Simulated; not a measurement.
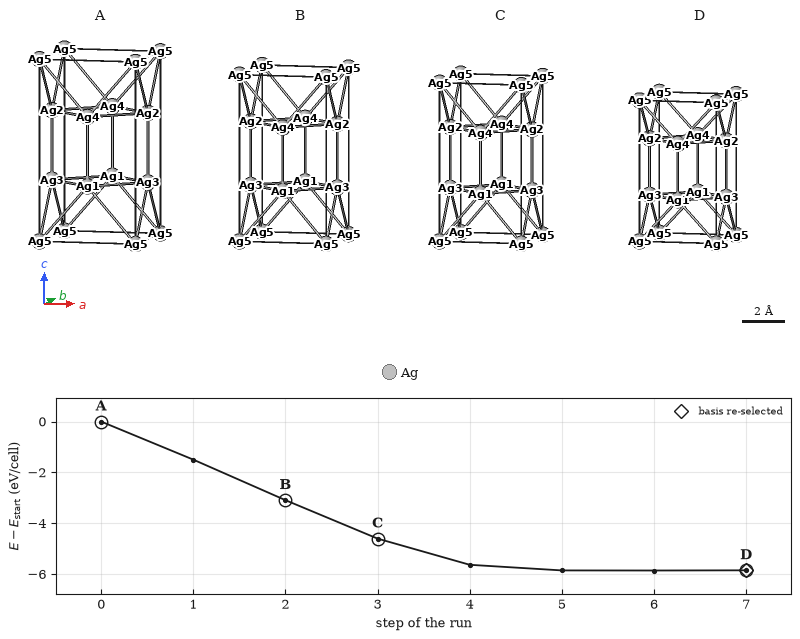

Frames of a relaxation of solid Ag (a generated structure, set up in Cmmm) (coarse preliminary run), marked on the history of the run. Style: ball-and-stick. Shown: the cell of the calculation, slightly off an axis.

Case: K → Ag on all its sites, cell and atoms relaxed.

Theory: DFT PBEsol, scalar-relativistic, plane waves, PAW.

Input file:
```yaml
crystal:
  lattice:
    - [3.372430277, -3.3674520411, 0.0]
    - [3.372430277, 3.3674520411, 0.0]
    - [0.0, 0.0, 8.8127321861]
  atoms:
    - { symbol: Ag, position: [0.5, 0.0, 0.3092481955] }
    - { symbol: Ag, position: [0.0, 0.5, 0.6907518045] }
    - { symbol: Ag, position: [0.0, 0.5, 0.3092481955] }
    - { symbol: Ag, position: [0.5, 0.0, 0.6907518045] }
    - { symbol: Ag, position: [0.0, 0.0, 0.0] }
basis:
  ecutwfc: 420
kpoints:
  mp_grid: { grid: [4, 4, 2] }
hamiltonian:
  xc: pbesol
scf:
  occupations: { method: gaussian, width: 0.1 }
output:
  forces: true
  stress: true
  eigenvalues: true
relax:
  adjacent_minimum: "off"
  f_tol: 0.05
  max_steps: 60
  cell: { stress_tol: 0.5 }
```

Launched with:
```bash
dft run input.yaml --threads 1 --pin off --max-ram 2560MiB --backend cpu --events-out ev --progress --plain --runs-dir out
```

Question: What happens along the run?

Answer: The largest moves relative to the cell, 0.066 Å, are those of Ag1, Ag2, Ag3 and Ag4. Ag1 goes along −c. Cell: a = b 4.766 → 3.810 Å (−20.1 %), c 8.813 → 6.819 Å (−22.6 %). Volume −50.6 %. Among the contacts that change: Ag1–Ag5 3.620 → 2.793 Å, Ag1–Ag3 3.367 → 2.694 Å, Ag1–Ag4 3.362 → 2.734 Å. Within 0.06 Å the space group is P4/mmm at the start and P4/mmm at the end; at a tighter tolerance it can be lower. The energy falls by 5.850 eV per cell of the calculation in 6 accepted moves (7 points after the start). Largest force component: 0.036 eV/Å at the start, 0.016 eV/Å at the end. The pressure goes from −8.13 to −0.01 GPa. At 1 point the geometry stayed and the basis and grid were re-selected for the new cell (energy shift of 7.2 meV per cell of the calculation at most each time). The run took 68 s on 1 thread of Arm Neoverse V1, with other jobs on the host, peak memory 0.45 GiB. Energy changes below include the shifts from bases selected anew. From step 0 to 2: volume −25.5 %, energy −3.090 eV per cell of the calculation. From step 2 to 3: volume −14.9 %, energy −1.512 eV per cell of the calculation. From step 3 to 7: Ag atoms move most (0.06 Å), volume −22.0 %, energy −1.247 eV per cell of the calculation.

```json
{"step": "0", "E − E(0), meV/atom": "0.00", "largest force component, eV/Å": "0.0356", "pressure, GPa": "-8.13", "volume, Å³/atom": "40.033", "note": ""}
{"step": "1", "E − E(0), meV/atom": "-299.35", "largest force component, eV/Å": "0.0628", "pressure, GPa": "-9.75", "volume, Å³/atom": "34.701", "note": ""}
{"step": "2", "E − E(0), meV/atom": "-618.04", "largest force component, eV/Å": "0.1163", "pressure, GPa": "-10.91", "volume, Å³/atom": "29.817", "note": ""}
{"step": "3", "E − E(0), meV/atom": "-920.48", "largest force component, eV/Å": "0.1716", "pressure, GPa": "-10.33", "volume, Å³/atom": "25.378", "note": ""}
{"step": "4", "E − E(0), meV/atom": "-1126.42", "largest force component, eV/Å": "0.1277", "pressure, GPa": "-5.52", "volume, Å³/atom": "21.599", "note": ""}
{"step": "5", "E − E(0), meV/atom": "-1170.72", "largest force component, eV/Å": "0.1195", "pressure, GPa": "-0.02", "volume, Å³/atom": "19.797", "note": ""}
{"step": "6", "E − E(0), meV/atom": "-1171.38", "largest force component, eV/Å": "0.0158", "pressure, GPa": "0.01", "volume, Å³/atom": "19.795", "note": ""}
{"step": "7", "E − E(0), meV/atom": "-1169.93", "largest force component, eV/Å": "0.0159", "pressure, GPa": "-0.01", "volume, Å³/atom": "19.795", "note": "same geometry, new basis"}
```
